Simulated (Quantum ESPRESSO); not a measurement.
## Run report: Cl, optical-spectrum calculation (part 2 of 3)

The same run, continued: Cl (P1, 4 atoms in the cell); Kohn-Sham DFT of a periodic cell, PBE, PseudoDojo 0.4 SR PBE stringent, spin-polarised (Quantum ESPRESSO 7.5); cutoff 789.13 eV, 4×4×2 k-mesh, cold smearing of 0.2 eV, collinear spins. The structure derives from an entry of the Crystallography Open Database.

Geometry of the input (Å; fractional positions):
```
3.1450  -2.2500  0.0000
3.1450  2.2500  0.0000
0.0000  0.0000  8.2100
Cl 0.3767  0.6612  0.3920
Cl 0.1365  0.8188  0.8968
Cl 0.6058  0.3583  0.5928
Cl 0.8772  0.1430  0.1086
```

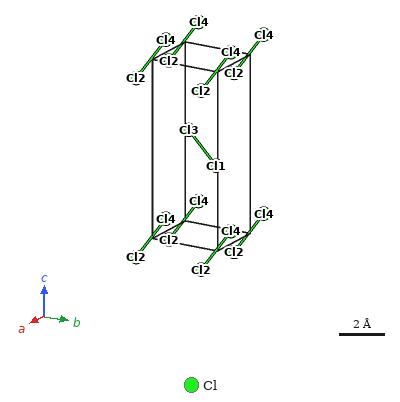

The structure (ball-and-stick view of the cell of the calculation, seen slightly off an axis; atoms are numbered from 1 in the order of the input). An atom can appear more than once, as a periodic image.

The program's output, continued
```
   -15.9320 -14.9579 -12.2105 -12.1497  -4.6108  -4.0698  -2.5730  -2.0419
    -1.9821  -1.3568  -0.1353  -0.0527   0.1763   0.2069   2.1862   2.8405
     8.2830   8.6645   9.9860  10.0754  10.8049  10.9406  11.8225  11.9447
    12.7450  12.8672  13.2337  13.4292  14.6636  14.7944  15.4668  15.6261
    16.9110  17.0469  17.5442  17.6634  18.1180  18.3907

          k = 0.1537-0.2148 0.0000 (  5854 PWs)   bands (ev):

   -15.9566 -14.9614 -12.3495 -11.9506  -4.6817  -3.8881  -2.5788  -2.0542
    -1.8838  -1.2710  -0.1805  -0.1384  -0.0469   0.0362   2.1505   2.9035
     8.4911   9.0171   9.6975   9.9032  10.3255  11.1318  11.8576  12.2219
    12.8936  13.2081  13.3859  13.6168  13.9570  14.0842  15.6143  16.0972
    16.1489  17.1735  17.5288  17.7448  18.6280  19.2450

          k = 0.1537-0.2148-0.2355 (  5840 PWs)   bands (ev):

   -15.9510 -14.9763 -12.1823 -12.1137  -4.5632  -4.0176  -2.5979  -2.0890
    -1.8262  -1.2399  -0.2659  -0.2063   0.0330   0.0755   2.2005   2.8646
     8.6599   8.9517   9.9164   9.9938  10.6207  10.8710  11.5404  11.6679
    12.3646  12.6445  13.4950  13.7538  15.0641  15.1894  15.4237  15.6443
    16.6598  16.7982  17.3608  17.5637  18.2739  18.5123

          k = 0.3074 0.0000 0.0000 (  5856 PWs)   bands (ev):

   -15.9209 -14.9194 -12.3526 -11.8865  -4.6569  -3.8378  -2.5715  -2.3612
    -1.9365  -1.7117  -0.4451  -0.1636  -0.1269   0.2309   2.0924   2.8308
     8.9314   9.2165   9.4013  10.1610  10.5685  10.9121  11.6328  11.7225
    12.2589  12.8454  13.9298  14.2158  14.7819  14.9174  15.3390  15.7501
    16.2065  16.4206  18.2803  18.5290  18.8328  20.1197

          k = 0.3074 0.0000-0.2355 (  5852 PWs)   bands (ev):

   -15.9131 -14.9405 -12.1491 -12.0822  -4.5704  -4.0256  -2.5487  -2.1879
    -1.9474  -1.5796  -0.5388  -0.4385   0.1007   0.1370   2.0959   2.7390
     9.1491   9.5326  10.0302  10.1509  10.8016  10.9202  11.1947  11.4388
    12.2047  12.3767  13.2153  13.3046  14.1143  14.3448  16.6354  16.7032
    17.1324  17.2987  18.2617  18.3966  19.5675  19.7982

          k =-0.1537-0.6445 0.0000 (  5851 PWs)   bands (ev):

   -15.8223 -14.8219 -12.2913 -12.0327  -4.6546  -4.0645  -3.0100  -2.5218
    -2.2771  -1.8294  -0.3909  -0.3230   0.0476   0.3175   2.1252   2.7977
     9.2120   9.5686  10.1600  10.3289  10.9646  11.1658  11.3683  12.1793
    13.3300  13.6291  13.6848  14.1387  15.3873  15.5533  15.6330  16.1050
    16.6229  17.2764  17.9058  18.1119  18.1678  18.5163

          k =-0.1537-0.6445-0.2355 (  5862 PWs)   bands (ev):

   -15.8195 -14.8294 -12.1847 -12.1369  -4.5995  -4.0733  -3.0374  -2.5015
    -2.4058  -1.8553  -0.1843  -0.1115   0.0178   0.0589   2.1191   2.7808
     9.6862   9.8068  10.1468  10.1959  10.5330  10.7052  11.6755  11.7816
    12.9689  13.3156  14.4835  14.9046  15.3254  15.3958  15.7331  16.0853
    16.8172  17.0441  17.5738  17.9073  18.6656  18.9152

          k = 0.0000-0.4297 0.0000 (  5858 PWs)   bands (ev):

   -15.8600 -14.8664 -12.2527 -12.1264  -4.6648  -4.1474  -2.5473  -2.5416
    -2.1074  -1.8566  -0.2545  -0.1893   0.0705   0.2479   2.3057   2.9263
     9.3329   9.5888  10.2866  10.6051  11.0049  11.2949  11.8612  12.1401
    12.6102  12.9901  13.0595  13.4078  14.5237  14.8285  15.3358  15.7731
    16.8265  17.6125  17.8609  17.9556  18.3586  18.6707

          k = 0.0000-0.4297-0.2355 (  5834 PWs)   bands (ev):

   -15.8594 -14.8674 -12.2170 -12.1642  -4.5875  -4.0293  -2.8665  -2.5278
    -2.2727  -1.9183  -0.0478   0.0042   0.2173   0.2666   2.1686   2.8571
     9.4458   9.7179  10.2028  10.5047  10.9024  11.0279  11.4488  11.5870
    12.6273  12.8308  14.0615  14.2350  15.0087  15.2800  15.5381  15.7541
    16.7261  16.9388  17.5002  17.7900  18.0897  18.2198

          k =-0.3074 0.4297 0.0000 (  5836 PWs)   bands (ev):

   -15.8784 -14.8853 -12.1993 -12.1174  -4.6152  -4.1865  -2.8485  -2.4262
    -1.9503  -1.3769  -0.3645  -0.2911  -0.0953   0.0456   2.3374   2.9617
     8.8103   8.9785  10.5253  10.7120  11.0623  11.1848  11.9857  12.3399
    12.7883  12.8798  13.0937  13.2930  14.7790  14.9690  16.4633  16.8245
    16.9641  17.3100  17.5677  17.6903  18.0397  18.1638

          k =-0.3074 0.4297-0.2355 (  5860 PWs)   bands (ev):

   -15.8782 -14.8854 -12.1902 -12.1290  -4.5498  -3.9927  -3.1748  -2.6331
    -1.9528  -1.3551  -0.3851  -0.2912   0.1915   0.2668   2.1887   2.8828
     9.1554   9.4331   9.9226  10.0635  10.9137  11.2312  11.3485  11.6281
    13.2204  13.3068  14.0730  14.2684  15.3855  15.7410  16.1123  16.2770
    16.6472  16.7783  16.8734  17.2061  17.9003  18.0614

          k =-0.1537 0.6445 0.0000 (  5851 PWs)   bands (ev):

   -15.8427 -14.8425 -12.2572 -11.9955  -4.6111  -4.0173  -2.9461  -2.5567
    -2.2784  -1.8701  -0.4656  -0.3602   0.0303   0.2016   2.1367   2.8193
     9.2612   9.3724  10.0618  10.5332  10.8386  11.3069  11.6702  12.3865
    12.5486  13.3396  13.5844  13.9034  15.5041  15.8963  16.0815  16.6925
    16.9458  17.3993  17.7556  17.9212  18.1781  18.5720

          k =-0.1537 0.6445-0.2355 (  5862 PWs)   bands (ev):

   -15.8400 -14.8497 -12.1536 -12.0969  -4.5628  -4.0300  -2.9627  -2.5473
    -2.3443  -1.9102  -0.3637  -0.3097   0.0572   0.0984   2.1471   2.8167
     9.5531   9.6189  10.0230  10.0995  10.9637  11.1593  11.5408  11.6940
    12.7379  13.0459  14.3389  14.4833  15.6616  15.9229  16.1928  16.3970
    16.6599  16.8344  17.7780  17.9344  18.3538  18.5773

          k =-0.6148 0.0000 0.0000 (  5888 PWs)   bands (ev):

   -15.8061 -14.7985 -12.2775 -11.9124  -4.5916  -3.9201  -3.3111  -2.5068
    -2.4693  -1.8012  -0.7059  -0.6549  -0.0999   0.3402   2.0404   2.7470
     8.9789   9.1168   9.3721   9.8797  10.9745  12.3318  12.5557  12.7273
    13.6177  14.2566  14.4575  14.8356  15.1337  15.4415  16.4777  16.6184
    17.1903  17.3272  18.0291  18.1618  18.2346  18.5572

          k =-0.6148 0.0000-0.2355 (  5888 PWs)   bands (ev):

   -15.8008 -14.8131 -12.1185 -12.0647  -4.5597  -4.0390  -3.2278  -2.6809
    -2.3016  -1.7210  -0.5700  -0.4720  -0.1253  -0.0574   2.0133   2.6613
     9.2591   9.6255  10.0907  10.3002  10.6460  10.8789  12.3174  12.4623
    13.0932  13.1979  14.9375  15.2826  15.8178  16.0544  16.1432  16.5357
    16.8366  17.1143  18.4342  18.5797  19.0433  19.1114

          k =-0.4611 0.2148 0.0000 (  5851 PWs)   bands (ev):

   -15.8427 -14.8425 -12.2572 -11.9955  -4.6111  -4.0173  -2.9461  -2.5567
    -2.2784  -1.8701  -0.4656  -0.3602   0.0303   0.2016   2.1367   2.8193
     9.2612   9.3724  10.0618  10.5332  10.8386  11.3069  11.6702  12.3865
    12.5486  13.3396  13.5844  13.9034  15.5041  15.8963  16.0815  16.6925
    16.9458  17.3993  17.7556  17.9212  18.1781  18.5719

          k =-0.4611 0.2148-0.2355 (  5862 PWs)   bands (ev):

   -15.8400 -14.8497 -12.1536 -12.0969  -4.5628  -4.0300  -2.9627  -2.5473
    -2.3443  -1.9102  -0.3637  -0.3097   0.0572   0.0984   2.1471   2.8167
     9.5531   9.6189  10.0230  10.0995  10.9637  11.1593  11.5408  11.6940
    12.7379  13.0459  14.3389  14.4833  15.6616  15.9229  16.1928  16.3970
    16.6599  16.8344  17.7780  17.9344  18.3538  18.5773

          k =-0.1537 0.2148 0.0000 (  5854 PWs)   bands (ev):

   -15.9566 -14.9614 -12.3495 -11.9506  -4.6817  -3.8881  -2.5788  -2.0542
    -1.8838  -1.2710  -0.1805  -0.1384  -0.0469   0.0362   2.1505   2.9035
     8.4911   9.0171   9.6975   9.9032  10.3255  11.1318  11.8576  12.2219
    12.8936  13.2081  13.3859  13.6168  13.9570  14.0842  15.6143  16.0972
    16.1489  17.1735  17.5288  17.7448  18.6280  19.2451

          k =-0.1537 0.2148-0.2355 (  5840 PWs)   bands (ev):

   -15.9510 -14.9763 -12.1823 -12.1137  -4.5632  -4.0176  -2.5979  -2.0890
    -1.8262  -1.2399  -0.2659  -0.2063   0.0330   0.0755   2.2005   2.8646
     8.6599   8.9517   9.9164   9.9938  10.6207  10.8710  11.5404  11.6679
    12.3646  12.6445  13.4950  13.7538  15.0641  15.1894  15.4237  15.6443
    16.6598  16.7982  17.3608  17.5637  18.2739  18.5123

          k = 0.0000 0.4297 0.0000 (  5858 PWs)   bands (ev):

   -15.8600 -14.8664 -12.2527 -12.1264  -4.6648  -4.1474  -2.5473  -2.5416
    -2.1074  -1.8566  -0.2545  -0.1893   0.0705   0.2479   2.3057   2.9263
     9.3329   9.5888  10.2866  10.6051  11.0049  11.2949  11.8612  12.1401
    12.6102  12.9901  13.0595  13.4078  14.5237  14.8285  15.3358  15.7731
    16.8265  17.6125  17.8609  17.9556  18.3586  18.6707

          k = 0.0000 0.4297-0.2355 (  5834 PWs)   bands (ev):

   -15.8594 -14.8674 -12.2170 -12.1642  -4.5875  -4.0293  -2.8665  -2.5278
    -2.2727  -1.9183  -0.0478   0.0042   0.2173   0.2666   2.1686   2.8571
     9.4458   9.7179  10.2028  10.5047  10.9024  11.0279  11.4488  11.5870
    12.6273  12.8308  14.0615  14.2350  15.0087  15.2800  15.5381  15.7541
    16.7261  16.9388  17.5002  17.7900  18.0897  18.2198

          k =-0.4611-0.2148 0.0000 (  5851 PWs)   bands (ev):

   -15.8223 -14.8219 -12.2913 -12.0327  -4.6546  -4.0645  -3.0100  -2.5218
    -2.2771  -1.8294  -0.3909  -0.3230   0.0476   0.3175   2.1252   2.7977
     9.2120   9.5686  10.1600  10.3289  10.9646  11.1658  11.3683  12.1793
    13.3300  13.6291  13.6848  14.1387  15.3873  15.5533  15.6330  16.1050
    16.6229  17.2764  17.9058  18.1119  18.1678  18.5163

          k =-0.4611-0.2148-0.2355 (  5862 PWs)   bands (ev):

   -15.8195 -14.8294 -12.1847 -12.1369  -4.5995  -4.0733  -3.0374  -2.5015
    -2.4058  -1.8553  -0.1843  -0.1115   0.0178   0.0589   2.1191   2.7808
     9.6862   9.8068  10.1468  10.1959  10.5330  10.7052  11.6755  11.7816
    12.9689  13.3156  14.4835  14.9046  15.3254  15.3958  15.7331  16.0853
    16.8172  17.0441  17.5738  17.9073  18.6657  18.9152

          k =-0.3074 0.0000 0.0000 (  5856 PWs)   bands (ev):

   -15.9209 -14.9194 -12.3526 -11.8865  -4.6569  -3.8378  -2.5715  -2.3612
    -1.9365  -1.7117  -0.4451  -0.1636  -0.1269   0.2309   2.0924   2.8308
     8.9314   9.2165   9.4013  10.1610  10.5685  10.9121  11.6328  11.7225
    12.2589  12.8454  13.9298  14.2158  14.7819  14.9174  15.3390  15.7501
    16.2065  16.4206  18.2803  18.5290  18.8328  20.1197

          k =-0.3074 0.0000-0.2355 (  5852 PWs)   bands (ev):

   -15.9131 -14.9405 -12.1491 -12.0822  -4.5704  -4.0256  -2.5487  -2.1879
    -1.9474  -1.5796  -0.5388  -0.4385   0.1007   0.1370   2.0959   2.7390
     9.1491   9.5326  10.0302  10.1509  10.8016  10.9202  11.1947  11.4388
    12.2047  12.3767  13.2153  13.3046  14.1143  14.3448  16.6354  16.7032
    17.1324  17.2987  18.2617  18.3966  19.5675  19.7982

 ------ SPIN DOWN ----------

          k = 0.0000 0.0000 0.0000 (  5845 PWs)   bands (ev):

   -16.0315 -15.0341 -12.4279 -11.8621  -4.6939  -3.7384  -2.1869  -1.7290
    -1.4932  -1.0673  -0.4733  -0.2211   0.1038   0.2356   2.0844   2.9087
     7.4160   8.2457   9.0238  10.4338  10.4486  10.9866  11.5446  12.1673
    12.2744  12.8785  13.1673  13.4450  14.5374  14.6669  15.3850  16.4000
    16.5236  16.6508  16.9239  17.4413  18.2230  18.3569

          k = 0.0000 0.0000-0.2355 (  5850 PWs)   bands (ev):

   -16.0210 -15.0623 -12.1807 -12.1013  -4.5491  -3.9870  -1.9856  -1.7061
    -1.3939  -1.0690  -0.5123  -0.3908   0.1388   0.1830   2.1114   2.7452
     7.8372   8.1850   9.7850   9.9656  10.4162  10.6221  12.0833  12.1738
    12.3244  12.6495  12.8350  13.1888  14.0237  14.1965  15.3983  15.5002
    16.0493  16.3716  17.8254  18.0773  19.2900  19.6864

          k = 0.1537 0.2148 0.0000 (  5854 PWs)   bands (ev):

   -15.9378 -14.9426 -12.3790 -11.9859  -4.7302  -3.9276  -2.5804  -2.0466
    -1.9855  -1.3603  -0.1384  -0.0451   0.1355   0.2578   2.1276   2.8679
     8.2797   8.7679   9.6672   9.8443  10.6942  11.2575  11.6265  12.5992
    12.8179  13.0780  13.5479  13.7135  14.2730  14.4625  15.2689  15.8571
    16.6166  16.6865  17.1142  17.6962  17.9173  18.8639

          k = 0.1537 0.2148-0.2355 (  5840 PWs)   bands (ev):

   -15.9320 -14.9579 -12.2105 -12.1497  -4.6109  -4.0697  -2.5730  -2.0419
    -1.9821  -1.3568  -0.1353  -0.0527   0.1762   0.2069   2.1861   2.8405
     8.2829   8.6645   9.9860  10.0754  10.8049  10.9406  11.8225  11.9447
    12.7450  12.8672  13.2337  13.4292  14.6636  14.7944  15.4668  15.6261
    16.9110  17.0470  17.5442  17.6634  18.1180  18.3907

          k =-0.3074-0.4297 0.0000 (  5836 PWs)   bands (ev):

   -15.8381 -14.8450 -12.2709 -12.1838  -4.6987  -4.2642  -2.8714  -2.4283
    -2.0575  -1.4664  -0.2321  -0.1159   0.1993   0.2427   2.3096   2.9179
     8.6102   8.9107  10.0165  10.3542  11.5371  11.7056  12.2943  12.4943
    13.1281  13.2009  13.5290  13.7109  14.2711  14.3337  16.0569  16.2146
    16.4153  16.5094  17.2362  17.4292  18.2371  18.5239

          k =-0.3074-0.4297-0.2355 (  5860 PWs)   bands (ev):

   -15.8378 -14.8452 -12.2503 -12.2071  -4.6310  -4.0820  -3.1833  -2.6130
    -2.1113  -1.4937   0.0114   0.0535   0.2951   0.3374   2.1363   2.8179
     8.6980   9.0693  10.3305  10.4642  10.7405  11.0403  11.5293  11.8314
    13.6495  13.7642  14.6513  14.8075  14.9883  15.2002  15.3933  15.6397
    16.5540  16.6205  16.8027  16.9574  17.4985  17.6752

          k =-0.1537-0.2148 0.0000 (  5854 PWs)   bands (ev):

   -15.9378 -14.9426 -12.3790 -11.9859  -4.7302  -3.9276  -2.5804  -2.0466
    -1.9855  -1.3603  -0.1384  -0.0451   0.1355   0.2578   2.1276   2.8679
     8.2797   8.7679   9.6672   9.8443  10.6942  11.2575  11.6265  12.5992
    12.8179  13.0780  13.5479  13.7135  14.2730  14.4625  15.2689  15.8571
    16.6166  16.6865  17.1142  17.6962  17.9173  18.8639

          k =-0.1537-0.2148-0.2355 (  5840 PWs)   bands (ev):

   -15.9320 -14.9579 -12.2105 -12.1497  -4.6109  -4.0697  -2.5730  -2.0419
    -1.9821  -1.3568  -0.1353  -0.0527   0.1762   0.2069   2.1861   2.8405
     8.2829   8.6645   9.9860  10.0754  10.8049  10.9406  11.8225  11.9447
    12.7450  12.8672  13.2337  13.4292  14.6636  14.7944  15.4668  15.6261
    16.9110  17.0470  17.5442  17.6634  18.1180  18.3907

          k = 0.1537-0.2148 0.0000 (  5854 PWs)   bands (ev):

   -15.9566 -14.9614 -12.3495 -11.9506  -4.6818  -3.8881  -2.5788  -2.0542
    -1.8838  -1.2710  -0.1804  -0.1384  -0.0469   0.0362   2.1504   2.9035
     8.4911   9.0171   9.6975   9.9032  10.3255  11.1318  11.8576  12.2219
    12.8936  13.2081  13.3860  13.6168  13.9569  14.0842  15.6144  16.0972
    16.1489  17.1735  17.5288  17.7448  18.6280  19.2453

          k = 0.1537-0.2148-0.2355 (  5840 PWs)   bands (ev):

   -15.9510 -14.9763 -12.1823 -12.1137  -4.5633  -4.0175  -2.5979  -2.0890
    -1.8262  -1.2399  -0.2659  -0.2062   0.0331   0.0755   2.2004   2.8645
     8.6599   8.9517   9.9164   9.9938  10.6207  10.8710  11.5404  11.6679
    12.3646  12.6444  13.4950  13.7538  15.0641  15.1894  15.4237  15.6443
    16.6598  16.7982  17.3608  17.5637  18.2739  18.5123

          k = 0.3074 0.0000 0.0000 (  5856 PWs)   bands (ev):

   -15.9209 -14.9194 -12.3526 -11.8865  -4.6570  -3.8377  -2.5715  -2.3612
    -1.9365  -1.7117  -0.4450  -0.1636  -0.1269   0.2309   2.0923   2.8308
     8.9314   9.2165   9.4013  10.1610  10.5685  10.9121  11.6328  11.7225
    12.2589  12.8454  13.9298  14.2158  14.7819  14.9174  15.3390  15.7501
    16.2065  16.4205  18.2803  18.5290  18.8328  20.1197

          k = 0.3074 0.0000-0.2355 (  5852 PWs)   bands (ev):

   -15.9131 -14.9405 -12.1491 -12.0822  -4.5705  -4.0256  -2.5487  -2.1878
    -1.9474  -1.5796  -0.5388  -0.4385   0.1007   0.1370   2.0958   2.7390
     9.1490   9.5326  10.0302  10.1508  10.8016  10.9202  11.1947  11.4388
    12.2047  12.3767  13.2153  13.3046  14.1143  14.3448  16.6354  16.7032
    17.1324  17.2987  18.2617  18.3965  19.5676  19.7982

          k =-0.1537-0.6445 0.0000 (  5851 PWs)   bands (ev):
```

Timing: the Quantum ESPRESSO run behind this (4 atoms in its input) took 2.9 min of wall time on one thread of AMD EPYC 7B13 (Zen 3). The host was shared with other jobs.
